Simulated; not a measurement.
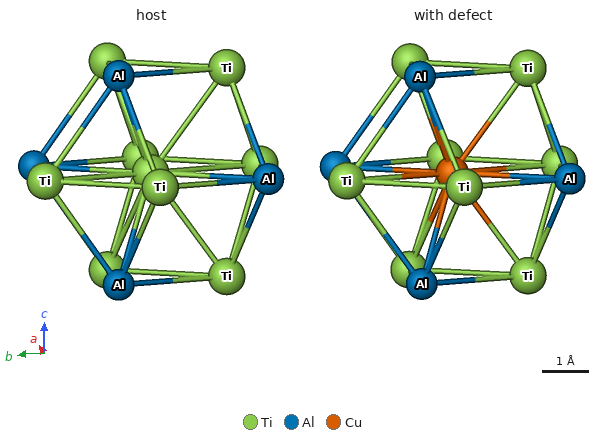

Left: perfect Ti3Al. Right: the same region with one point defect, after relaxing the atoms in a supercell of 24 sites. Style: ball-and-stick. Shown: the atoms within 3.8 Å of one point, from a free direction.

Computed with DFT PBE, scalar-relativistic, plane waves, PAW. Settings: plane-wave cutoff 420 eV; k-point mesh 4 × 4 × 4; occupations gaussian; smearing width 0.1 eV; mesh shifted by (0.5, 0.5, 0.5); no spin polarisation. The cell is small and the k-mesh coarse, so the numbers are rough. The axes drawn are those of the host's conventional cell.

Question: Which defect is it?

Answer: A titanium atom is replaced by copper.

The charge state of the cell is 0.

Question: How does the lattice respond?

Answer: In the host the Ti atom has 8 Ti at 2.82 to 2.93 Å, 4 Al at 2.84 to 2.88 Å; the Cu atom ends with 8 Ti at 2.79 to 2.92 Å, 4 Al at 2.81 to 2.87 Å. Of the host's atoms, a titanium atom moves furthest from its site, by 0.07 Å. Relaxing the atoms from the host's sites lowers the energy by 0.11 eV. At a tolerance of 0.02 Å the relaxed supercell has space group C2.

Wall-clock times with 24 atoms in the input, where recorded: PBE single point, 9.1 s; PBE relaxation, 3.1 min. They ran on 4 threads of Arm Neoverse V2. This isn't a like-for-like benchmark. The machines were shared, so the times are rough. The program was a development build.
